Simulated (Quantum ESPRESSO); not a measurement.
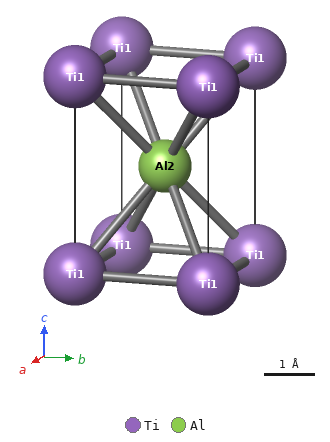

**Figure 1.** The structure (ball-and-stick view of the cell of the calculation, seen slightly off an axis; atoms are numbered from 1 in the order of the input). Near neighbours in the crystal (not all of them lie inside the picture): Ti has 8 Al at 2.85 Å and 4 Ti at 2.84 Å; Al has 4 Al at 2.84 Å and 8 Ti at 2.85 Å.

# Wannier calculation of TiAl (part 1 of 2)

TiAl (2 atoms in the cell), computed with Kohn-Sham DFT of a periodic cell, WC, PseudoDojo 0.4.1 SR PBE standard, no spin polarisation (Quantum ESPRESSO 7.5).

The structure derives from an entry of the Crystallography Open Database.

### The program's output
```
This program is part of the open-source Quantum ESPRESSO suite
     for quantum simulation of materials; please cite
         "P. Giannozzi et al., J. Phys.:Condens. Matter 21 395502 (2009);
         "P. Giannozzi et al., J. Phys.:Condens. Matter 29 465901 (2017);
         "P. Giannozzi et al., J. Chem. Phys. 152 154105 (2020);
          URL
     in publications or presentations arising from this work. More details at

     IMPORTANT: XC functional enforced from input :
     Exchange-correlation= WC
                           (   1   4  11   4   0   0   0)
     Any further DFT definition will be discarded
     Please, verify this is what you really want

     Message from routine setup:
     using ibrav=0 with symmetry is DISCOURAGED, use correct ibrav instead

     G-vector sticks info
     --------------------
     sticks:   dense  smooth     PW     G-vecs:    dense   smooth      PW
     Sum         885     885    261                28461    28461    4639

     Using Slab Decomposition

     bravais-lattice index     =            0
     lattice parameter (alat)  =       5.3617  a.u.
     unit-cell volume          =     220.5144 (a.u.)^3
     number of atoms/cell      =            2
     number of atomic types    =            2
     number of electrons       =        15.00
     number of Kohn-Sham states=           13
     kinetic-energy cutoff     =      97.0000  Ry
     charge density cutoff     =     388.0000  Ry
     scf convergence threshold =      4.0E-10
     mixing beta               =       0.5000
     number of iterations used =            8  plain     mixing
     Exchange-correlation= WC
                           (   1   4  11   4   0   0   0)

     celldm(1)=   5.361720  celldm(2)=   0.000000  celldm(3)=   0.000000
     celldm(4)=   0.000000  celldm(5)=   0.000000  celldm(6)=   0.000000

     crystal axes: (cart. coord. in units of alat)
               a(1) = (   1.000000   0.000000   0.000000 )
               a(2) = (   0.000000   1.000000   0.000000 )
               a(3) = (   0.000000   0.000000   1.430621 )

     reciprocal axes: (cart. coord. in units 2 pi/alat)
               b(1) = (  1.000000  0.000000  0.000000 )
               b(2) = (  0.000000  1.000000  0.000000 )
               b(3) = (  0.000000  0.000000  0.698997 )

     PseudoPot. # 1 for Ti read from file:
     Ti.upf
     Pseudo is Norm-conserving + core correction, Zval = 12.0
     Generated using ONCVPSP code by D. R. Hamann
     Using radial grid of 1586 points,  6 beta functions with:
                l(1) =   0
                l(2) =   0
                l(3) =   1
                l(4) =   1
                l(5) =   2
                l(6) =   2

     PseudoPot. # 2 for Al read from file:
     Al.upf
     Pseudo is Norm-conserving + core correction, Zval =  3.0
     Generated using ONCVPSP code by D. R. Hamann
     Using radial grid of 1876 points,  6 beta functions with:
                l(1) =   0
                l(2) =   0
                l(3) =   1
                l(4) =   1
                l(5) =   2
                l(6) =   2

     atomic species   valence    mass     pseudopotential
     Ti               12.00    47.86700     Ti( 1.00)
     Al                3.00    26.98150     Al( 1.00)

     16 Sym. Ops., with inversion, found

   Cartesian axes

     site n.     atom                  positions (alat units)
         1        Ti     tau(   1) = (   0.0000000   0.0000000   0.0000000  )
         2        Al     tau(   2) = (   0.5000000   0.5000000   0.7153103  )

     number of k points=    30  Fermi-Dirac smearing, width (Ry)=  0.0037
                       cart. coord. in units 2pi/alat
        k(    1) = (   0.0000000   0.0000000   0.0000000), wk =   0.0138889
        k(    2) = (   0.0000000   0.0000000   0.1747493), wk =   0.0277778
        k(    3) = (   0.0000000   0.0000000  -0.3494987), wk =   0.0138889
        k(    4) = (   0.0000000   0.1666667   0.0000000), wk =   0.0555556
        k(    5) = (   0.0000000   0.1666667   0.1747493), wk =   0.1111111
        k(    6) = (   0.0000000   0.1666667  -0.3494987), wk =   0.0555556
        k(    7) = (   0.0000000   0.3333333   0.0000000), wk =   0.0555556
        k(    8) = (   0.0000000   0.3333333   0.1747493), wk =   0.1111111
        k(    9) = (   0.0000000   0.3333333  -0.3494987), wk =   0.0555556
        k(   10) = (   0.0000000  -0.5000000   0.0000000), wk =   0.0277778
        k(   11) = (   0.0000000  -0.5000000   0.1747493), wk =   0.0555556
        k(   12) = (   0.0000000  -0.5000000  -0.3494987), wk =   0.0277778
        k(   13) = (   0.1666667   0.1666667   0.0000000), wk =   0.0555556
        k(   14) = (   0.1666667   0.1666667   0.1747493), wk =   0.1111111
        k(   15) = (   0.1666667   0.1666667  -0.3494987), wk =   0.0555556
        k(   16) = (   0.1666667   0.3333333   0.0000000), wk =   0.1111111
        k(   17) = (   0.1666667   0.3333333   0.1747493), wk =   0.2222222
        k(   18) = (   0.1666667   0.3333333  -0.3494987), wk =   0.1111111
        k(   19) = (   0.1666667  -0.5000000   0.0000000), wk =   0.0555556
        k(   20) = (   0.1666667  -0.5000000   0.1747493), wk =   0.1111111
        k(   21) = (   0.1666667  -0.5000000  -0.3494987), wk =   0.0555556
        k(   22) = (   0.3333333   0.3333333   0.0000000), wk =   0.0555556
        k(   23) = (   0.3333333   0.3333333   0.1747493), wk =   0.1111111
        k(   24) = (   0.3333333   0.3333333  -0.3494987), wk =   0.0555556
        k(   25) = (   0.3333333  -0.5000000   0.0000000), wk =   0.0555556
        k(   26) = (   0.3333333  -0.5000000   0.1747493), wk =   0.1111111
        k(   27) = (   0.3333333  -0.5000000  -0.3494987), wk =   0.0555556
        k(   28) = (  -0.5000000  -0.5000000   0.0000000), wk =   0.0138889
        k(   29) = (  -0.5000000  -0.5000000   0.1747493), wk =   0.0277778
        k(   30) = (  -0.5000000  -0.5000000  -0.3494987), wk =   0.0138889

     Dense  grid:    28461 G-vectors     FFT dimensions: (  36,  36,  50)

     Initial potential from superposition of free atoms

     starting charge      14.9960, renormalised to      15.0000
     Starting wfcs are   14 randomized atomic wfcs

     Self-consistent Calculation

     iteration #  1     ecut=    97.00 Ry     beta= 0.50
     Davidson diagonalization with overlap
     ethr =  1.00E-02,  avg # of iterations =  3.3

     Threshold (ethr) on eigenvalues was too large:
     Diagonalizing with lowered threshold

     Davidson diagonalization with overlap
     ethr =  2.71E-04,  avg # of iterations =  3.6

     total energy              =    -123.30533153 Ry
     estimated scf accuracy    <       0.04743360 Ry

     iteration #  2     ecut=    97.00 Ry     beta= 0.50
     Davidson diagonalization with overlap
     ethr =  3.16E-04,  avg # of iterations =  2.0

     total energy              =    -123.31003448 Ry
     estimated scf accuracy    <       0.00892372 Ry

     iteration #  3     ecut=    97.00 Ry     beta= 0.50
     Davidson diagonalization with overlap
     ethr =  5.95E-05,  avg # of iterations =  2.8

     total energy              =    -123.31209699 Ry
     estimated scf accuracy    <       0.00439533 Ry

     iteration #  4     ecut=    97.00 Ry     beta= 0.50
     Davidson diagonalization with overlap
     ethr =  2.93E-05,  avg # of iterations =  1.5

     total energy              =    -123.31269302 Ry
     estimated scf accuracy    <       0.00016297 Ry

     iteration #  5     ecut=    97.00 Ry     beta= 0.50
     Davidson diagonalization with overlap
     ethr =  1.09E-06,  avg # of iterations =  4.2

     total energy              =    -123.31270882 Ry
     estimated scf accuracy    <       0.00001839 Ry

     iteration #  6     ecut=    97.00 Ry     beta= 0.50
     Davidson diagonalization with overlap
     ethr =  1.23E-07,  avg # of iterations =  2.3

     total energy              =    -123.31271389 Ry
     estimated scf accuracy    <       0.00000326 Ry

     iteration #  7     ecut=    97.00 Ry     beta= 0.50
     Davidson diagonalization with overlap
     ethr =  2.17E-08,  avg # of iterations =  1.7

     total energy              =    -123.31271456 Ry
     estimated scf accuracy    <       0.00000002 Ry

     iteration #  8     ecut=    97.00 Ry     beta= 0.50
     Davidson diagonalization with overlap
     ethr =  1.08E-10,  avg # of iterations =  4.3

     total energy              =    -123.31271458 Ry
     estimated scf accuracy    <          7.6E-09 Ry

     iteration #  9     ecut=    97.00 Ry     beta= 0.50
     Davidson diagonalization with overlap
     ethr =  5.06E-11,  avg # of iterations =  1.5

     total energy              =    -123.31271458 Ry
     estimated scf accuracy    <          5.9E-10 Ry

     iteration # 10     ecut=    97.00 Ry     beta= 0.50
     Davidson diagonalization with overlap
     ethr =  3.91E-12,  avg # of iterations =  3.0

     End of self-consistent calculation

          k = 0.0000 0.0000 0.0000 (  3581 PWs)   bands (ev):

   -45.7796 -22.2081 -21.7689 -21.7689   1.8346   8.9387   9.9499  10.5378
    12.9079  12.9079  14.0297  17.0101  19.0685

          k = 0.0000 0.0000 0.1747 (  3556 PWs)   bands (ev):

   -45.7793 -22.2169 -21.7686 -21.7686   2.3913   7.2167  10.0337  11.1368
    12.7156  12.7156  14.0368  18.6591  19.9512

          k = 0.0000 0.0000-0.3495 (  3536 PWs)   bands (ev):

   -45.7789 -22.2256 -21.7683 -21.7683   3.3439   5.5463  10.1218  11.4465
    12.5439  12.5439  14.0440  18.7493  20.2876

          k = 0.0000 0.1667 0.0000 (  3559 PWs)   bands (ev):

   -45.7657 -22.1943 -21.8865 -21.7588   2.3724   9.3357  10.0803  10.0938
    12.9929  13.5011  13.5620  15.6463  17.0265

          k = 0.0000 0.1667 0.1747 (  3567 PWs)   bands (ev):

   -45.7654 -22.2025 -21.8859 -21.7585   2.8915   7.6427  10.2161  10.8268
    12.6411  12.8164  13.5849  16.3782  18.9709

          k = 0.0000 0.1667-0.3495 (  3578 PWs)   bands (ev):

   -45.7651 -22.2106 -21.8854 -21.7582   3.7352   6.1370  10.3786  11.5448
    11.6450  12.6593  13.6030  17.1358  20.4696

          k = 0.0000 0.3333 0.0000 (  3561 PWs)   bands (ev):

   -45.7379 -22.1665 -22.1167 -21.7384   3.9163   8.9638   9.4166  10.1570
    12.8005  13.1689  14.2340  14.8237  16.7710

          k = 0.0000 0.3333 0.1747 (  3560 PWs)   bands (ev):

   -45.7376 -22.1735 -22.1156 -21.7381   4.3085   8.4185   9.2953  10.5107
    12.8239  12.9760  13.0355  14.7575  18.1337

          k = 0.0000 0.3333-0.3495 (  3570 PWs)   bands (ev):

   -45.7374 -22.1805 -22.1145 -21.7378   4.8353   7.6949   9.4569  10.6159
    12.0570  12.8558  12.9020  15.2929  17.3702

          k = 0.0000-0.5000 0.0000 (  3572 PWs)   bands (ev):

   -45.7239 -22.2294 -22.1525 -21.7282   6.2708   6.3039   9.1296  10.5254
    12.4741  13.2601  15.1006  15.9504  16.1491

          k = 0.0000-0.5000 0.1747 (  3554 PWs)   bands (ev):

   -45.7237 -22.2280 -22.1589 -21.7279   6.0896   6.8988   9.3904  10.3340
    12.5015  13.1420  13.2492  15.2408  16.3345

          k = 0.0000-0.5000-0.3495 (  3560 PWs)   bands (ev):

   -45.7234 -22.2267 -22.1653 -21.7276   5.9283   7.9417   9.5716   9.6526
    12.1640  12.5293  13.0299  14.6194  16.4076

          k = 0.1667 0.1667 0.0000 (  3568 PWs)   bands (ev):

   -45.7520 -22.1807 -21.8801 -21.8695   2.8969   9.6588  10.0154  10.3228
    12.2576  12.9936  14.5870  15.5018  16.7977

          k = 0.1667 0.1667 0.1747 (  3562 PWs)   bands (ev):

   -45.7517 -22.1884 -21.8794 -21.8690   3.3793   8.0353  10.4610  10.9247
    11.7541  13.0068  13.5006  16.2978  17.7178

          k = 0.1667 0.1667-0.3495 (  3552 PWs)   bands (ev):

   -45.7514 -22.1960 -21.8788 -21.8686   4.1290   6.6865  10.7179  11.2286
    11.8170  12.3267  13.0944  17.1376  18.1936

          k = 0.1667 0.3333 0.0000 (  3549 PWs)   bands (ev):

   -45.7244 -22.1534 -22.1020 -21.8511   4.3989   9.2170   9.6538  10.5522
    12.0976  12.3210  14.3188  16.0211  17.2338

          k = 0.1667 0.3333 0.1747 (  3566 PWs)   bands (ev):

   -45.7242 -22.1601 -22.1010 -21.8506   4.7601   8.7848   9.3934  11.0076
    11.7413  12.5566  14.0024  14.8639  18.1297

          k = 0.1667 0.3333-0.3495 (  3564 PWs)   bands (ev):

   -45.7239 -22.1668 -22.1000 -21.8502   5.2369   8.0567   9.5519  11.0311
    12.1201  12.6222  12.6972  15.3953  17.8078

          k = 0.1667-0.5000 0.0000 (  3552 PWs)   bands (ev):

   -45.7105 -22.2131 -22.1397 -21.8394   6.5618   6.8309   9.4206  11.0805
    11.6640  12.2135  14.9885  17.2914  17.4480

          k = 0.1667-0.5000 0.1747 (  3554 PWs)   bands (ev):

   -45.7103 -22.2120 -22.1459 -21.8390   6.4655   7.3454   9.2923  10.9439
    12.0330  12.2799  14.1661  15.7205  16.5714

          k = 0.1667-0.5000-0.3495 (  3548 PWs)   bands (ev):

   -45.7101 -22.2108 -22.1521 -21.8385   6.3650   8.1117   9.2421  10.3831
    12.3374  12.8842  13.0271  14.6000  16.3910

          k = 0.3333 0.3333 0.0000 (  3534 PWs)   bands (ev):

   -45.6973 -22.1272 -22.0774 -22.0670   5.7402   9.3591  10.1061  10.6122
    11.1015  12.1939  14.2762  16.2365  17.2570

          k = 0.3333 0.3333 0.1747 (  3555 PWs)   bands (ev):

   -45.6971 -22.1332 -22.0765 -22.0664   6.0123   8.9780   9.7154  10.6158
    12.0410  12.5124  14.8780  15.0206  15.5629

          k = 0.3333 0.3333-0.3495 (  3562 PWs)   bands (ev):

   -45.6969 -22.1392 -22.0756 -22.0658   6.3551   8.5051   9.2981  12.2486
    12.4188  12.5943  12.7759  14.8421  16.1730

          k = 0.3333-0.5000 0.0000 (  3530 PWs)   bands (ev):

   -45.6837 -22.1805 -22.1140 -22.0573   7.2264   8.2895  10.1276  10.6601
    11.0257  11.8428  14.6787  16.9641  17.5085

          k = 0.3333-0.5000 0.1747 (  3550 PWs)   bands (ev):

   -45.6835 -22.1797 -22.1197 -22.0567   7.3854   8.4015   9.0224  11.1480
    12.3514  12.3775  14.7068  15.0825  16.5656

          k = 0.3333-0.5000-0.3495 (  3544 PWs)   bands (ev):

   -45.6833 -22.1788 -22.1254 -22.0560   7.5500   8.4215   8.5756  12.4658
    12.7510  12.9825  13.8633  14.1246  16.2758

          k =-0.5000-0.5000 0.0000 (  3528 PWs)   bands (ev):

   -45.6703 -22.1641 -22.1641 -22.1011   7.6028  10.3470  10.3470  10.3749
    10.5838  10.5838  14.9684  15.7274  16.8262

          k =-0.5000-0.5000 0.1747 (  3548 PWs)   bands (ev):

   -45.6700 -22.1634 -22.1634 -22.1065   7.9015   9.0381   9.0381  11.1240
    12.6341  12.6341  13.7362  14.9697  15.8457

          k =-0.5000-0.5000-0.3495 (  3552 PWs)   bands (ev):

   -45.6698 -22.1627 -22.1627 -22.1120   8.2858   8.5428   8.5428  12.5467
    12.8885  13.5509  14.9110  14.9110  14.9709

     the Fermi energy is    10.8502 ev

!    total energy              =    -123.31271458 Ry
     estimated scf accuracy    <          1.9E-11 Ry
     smearing contrib. (-TS)   =      -0.00100728 Ry
     internal energy E=F+TS    =    -123.31170730 Ry

     The total energy is F=E-TS. E is the sum of the following terms:
     one-electron contribution =     -57.59193967 Ry
     hartree contribution      =      33.48472708 Ry
     xc contribution           =     -19.56280347 Ry
     ewald contribution        =     -79.64169124 Ry

     convergence has been achieved in  10 iterations

     Forces acting on atoms (cartesian axes, Ry/au):

     atom    1 type  1   force =     0.00000000    0.00000000    0.00000000
     atom    2 type  2   force =     0.00000000    0.00000000    0.00000000

     Total force =     0.000000     Total SCF correction =     0.000000

     Computing stress (Cartesian axis) and pressure

          total   stress  (Ry/bohr**3)                   (kbar)     P=      -31.02
  -0.00023089   0.00000000   0.00000000          -33.97        0.00        0.00
   0.00000000  -0.00023089   0.00000000            0.00      -33.97        0.00
   0.00000000   0.00000000  -0.00017073            0.00        0.00      -25.11

=------------------------------------------------------------------------------=
   JOB DONE.
=------------------------------------------------------------------------------=
```

The Quantum ESPRESSO run behind this (2 atoms in its input) took 5.4 min of wall time on one thread of Arm Neoverse V1. The host was shared with other jobs.
